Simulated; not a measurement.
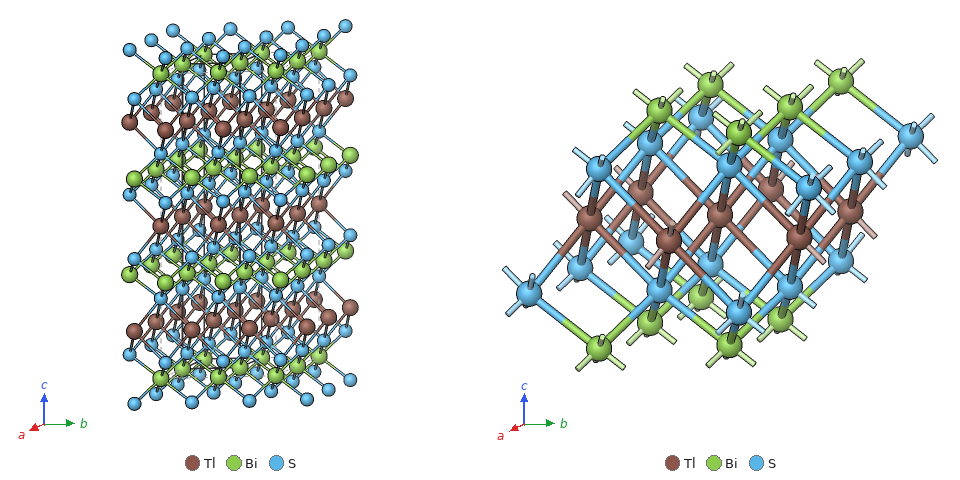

Left: the structure. Right: its underlying net. Nodes are coloured by element. Short stubs are edges that leave the cut-out.

TlBiS₂ (space group R-3m, No. 166). Coordinates: a calculation's input that goes back to an entry of the Crystallography Open Database (an earlier step may have relaxed or displaced it).

Bonds are taken as Bi–S below 3.2 Å and S–Tl below 3.6 Å; no other contact counts. The graph is simplified in the usual way: terminal and isolated atoms are pruned, two-connected atoms become edges.

The result is a uninodal 6-connected, three-periodic net: Tl, Bi and S are 6-connected nodes. It is the pcu net, known from NaCl, ReO3 and the B-X framework of perovskite. It is a single net, without interpenetration.

```json
{"node": "Tl, Bi and S", "links": "6", "point symbol": "4¹²·6³", "coordination sequence": "6 18 38 66 102 146 198 258 326 402"}
```

Run time: the PBEsol single point behind this (4 atoms in its input) took 6.5 s on one thread (processor not recorded). The program was a development build.
